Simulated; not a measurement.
ZrB₂

The calculation's input:

```
crystal:
  lattice:
    - [3.17, 0.0, 0.0]
    - [-1.585, 2.74530053, 0.0]
    - [0.0, 0.0, 3.533]
  atoms:
    - { symbol: Zr, position: [0.0, 0.0, 0.0] }
    - { symbol: B, position: [0.6666666667, 0.3333333333, 0.5] }
    - { symbol: B, position: [0.3333333333, 0.6666666667, 0.5] }
hamiltonian:
  xc: revpbe
  pseudopotentials: { kind: paw }
  dispersion: d4
kpoints:
  mp_grid: { grid: [10, 10, 8] }
scf:
  occupations: { method: fermi_dirac, width: 0.05 }
output:
  forces: true
  stress: true
  eigenvalues: true
  write_density: true
  write_potential: true
  elf: true
  volumetric_format: npy
relax:
  f_tol: 0.01
  max_steps: 40
  cell: { stress_tol: 0.05 }
```

Command:

```sh
dft run input.yaml --threads 2 --pin off --max-ram 5632MiB --backend cpu --events-out ev --progress --plain --runs-dir out
```

Below, planes, directions and counts refer to the conventional cell (a = 3.15 Å, b = 3.15 Å, c = 3.47 Å, α = 90.00°, β = 90.00°, γ = 120.00°).

The fields are those of the relaxed geometry.

Space group P6/mmm.

Computed with an electronic-structure code, Kohn-Sham DFT of a periodic cell, revPBE with D4, built-in PAW.

The density is the valence pseudo-density of a PAW calculation; it isn't the true density close to the nuclei.

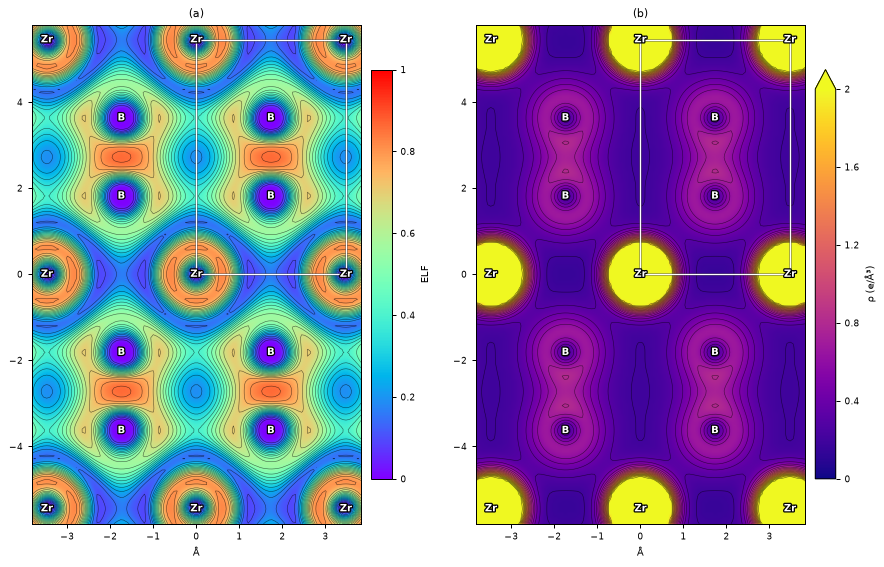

Figure 1. (a) electron localisation function; (b) valence charge density (pseudo) on the (110) plane of the conventional cell.

### Read the bonding off the picture.

- The plane passes through Zr and B nuclei.
- B–B (1.82 Å): ρ at the midpoint is about 0.74 e/Å³; the ELF peaks at about 0.85 between the atoms.
- Zr–B (2.51 Å): ρ at the midpoint is about 0.32 e/Å³; the ELF peaks at about 0.60 in the valence shell of B, 0.8 Å from its nucleus, and is about 0.15 at the midpoint.
- Between the atoms the lowest density in this plane is 0.16 e/Å³.
- The features right at Zr lie inside the PAW spheres, where the map follows smoothed inner orbitals and isn't to be read closely.

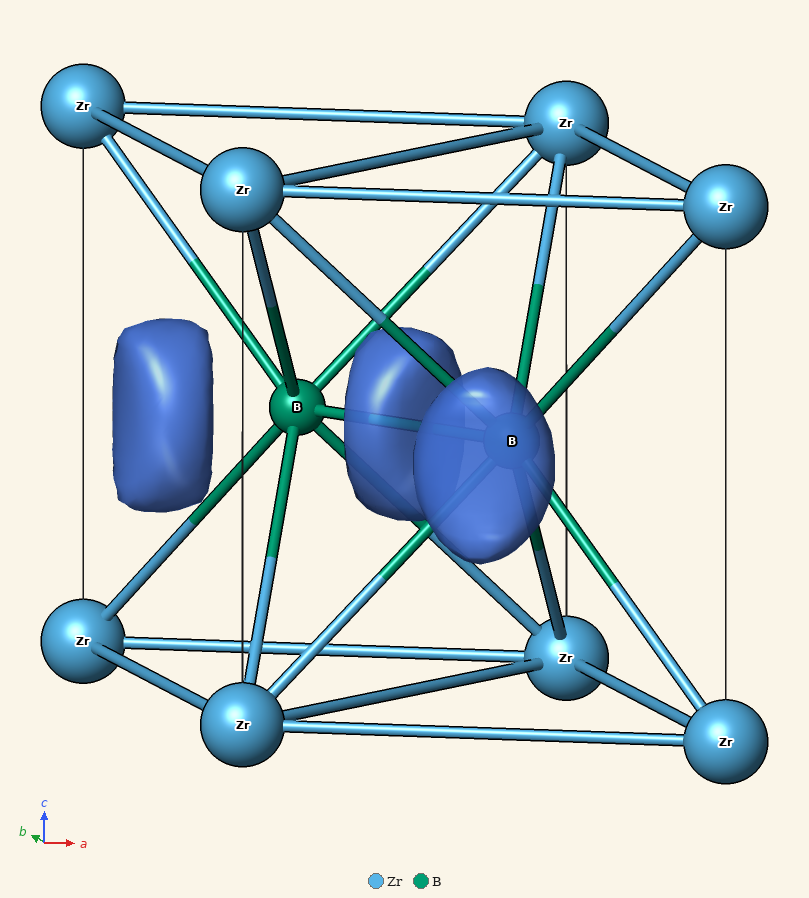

Figure 2. Isosurface of the ELF at 0.75 (blue), seen slightly off an axis. Core shells and regions of very low density are left out. Sticks mark near contacts.

### What do the ELF domains correspond to?

At this value the surface marks out three regions between bonded B–B atoms, counted in one cell of 3 atoms. Any copies at cell faces, edges or corners count once.

### Does the calculation give a band gap?

It has no gap at the Fermi level in this calculation.

Cost: the revPBE+D4 cell relaxation behind this (3 atoms in its input) took 13 s (wall time) on 2 threads of Intel Xeon at 2.7 GHz, with a peak memory of 0.38 GiB. The host was shared with other jobs. The program was a development build.
